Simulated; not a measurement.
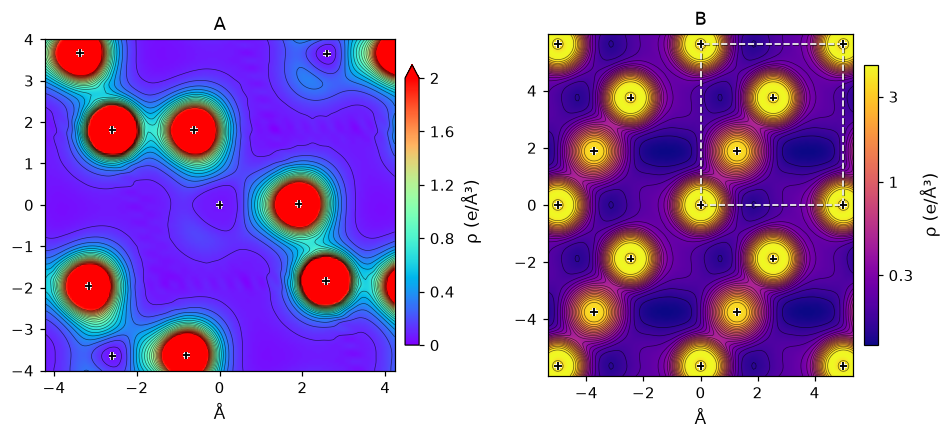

The valence charge density (pseudo) of 2 systems, each on a plane through atoms (crosses mark nuclei in the plane).

Theory: DFT PBE, scalar-relativistic, plane waves, PAW.

System 1: Al7Ga8SiN16 (cell with a defect), the (010) plane of the calculation cell. Spin-polarised.

```
Si Al Ga N
1.0
     0.00000   -6.33655    4.46314
     0.00000    6.33655    4.46314
    -6.33655    0.00000   -4.46314
Si Al Ga N
1 7 8 16
Direct
  0.50135 0.25068 0.25055
  0.24912 0.49765 0.24994
  0.74814 0.99896 0.24997
  0.00115 0.75054 0.25033
  0.75241 0.50209 0.74881
  0.00103 0.25048 0.75021
  0.50105 0.75054 0.75033
  0.25363 0.00330 0.75119
  0.74961 0.25070 0.99842
  0.50090 0.49886 0.99775
  0.00041 0.00230 0.00192
  0.25289 0.74994 0.00227
  0.00105 0.50279 0.50183
  0.24903 0.25012 0.49840
  0.75364 0.75100 0.50251
  0.50035 0.99824 0.49812
  0.73000 0.24463 0.25027
  0.49535 0.47978 0.25016
  0.99322 0.99473 0.25010
  0.24507 0.74262 0.25012
  0.99581 0.49555 0.75081
  0.24501 0.24455 0.74941
  0.74581 0.74531 0.75093
  0.49513 0.99478 0.74950
  0.50694 0.25620 0.48507
  0.25592 0.50622 0.50006
  0.75652 0.00540 0.49994
  0.00883 0.75841 0.50210
  0.75667 0.50628 0.99822
  0.00618 0.25647 0.00014
  0.50694 0.75577 0.00025
  0.27198 0.02135 0.01548
```

System 2: Ta2N, the (110) plane of the conventional cell. Space group P-3m1; a structure from a database of computed crystals, not necessarily the ambient phase; changed on purpose from its base cell (strain +0.050 along x and y, +0.025 along z, atoms carried along); not relaxed (largest force 0.7 eV/Å); computed pressure about −26 GPa in this cell; computed without spin polarisation.

### Match each panel to its system.

Panel A is system 1, Al7Ga8SiN16: the plane holds Si, Al, Ga and N. Si–N (1.79 Å): the density is about 1 e/Å³ at the midpoint. Panel B is system 2, Ta2N: the plane holds Ta and N. Ta–N (2.27 Å): the density is about 0.48 e/Å³ at the midpoint.

Wall times: PBE single point (3 atoms), 3.1 s on 2 threads of AMD EPYC 9R45 (Zen 5); PBE relaxation (32 atoms), 86 s on 4 threads of Intel Xeon Platinum 8375C (Ice Lake). Launch command of the longer: `dft run input.yaml --threads 4 --pin off --max-ram 10240MiB --backend cpu --events-out ev --progress --plain --runs-dir out`. This isn't a like-for-like benchmark. The hosts were shared, so the times are rough. The program was a development build.
